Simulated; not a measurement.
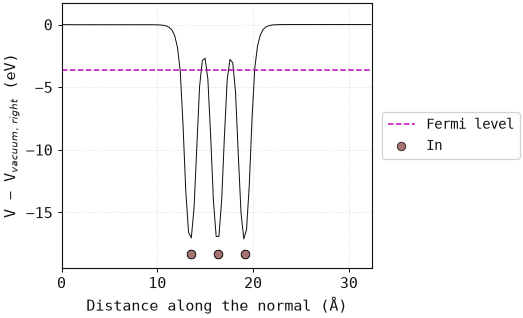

Plane-averaged electrostatic potential energy of an electron across the slab; circles at the bottom mark the heights of the atoms.

System: In (slab), 9 atoms in the cell.

Level of theory: DFT PBE+D3(BJ), scalar-relativistic, plane waves, PAW, no spin polarisation, 9×9×1 k mesh, 420 eV cutoff, Gaussian smearing of 0.1 eV.

**What is the work function?**

The work function is 3.61 eV on the top face and 3.59 eV on the bottom face. The two vacuum levels nearly agree, so the slab has next to no dipole along its normal.

**How thick are slab and vacuum?**

The outermost atoms are 5.7 Å apart, which leaves 26.8 Å of vacuum in a cell 32.4 Å high.

The PBE+D3(BJ) single point behind this (9 atoms in its input) needed 16 s on 8 threads of Intel Xeon Platinum 8488C (Sapphire Rapids), with a peak memory of 3 GiB. The host was shared, so the time is rough. The program was a development build.
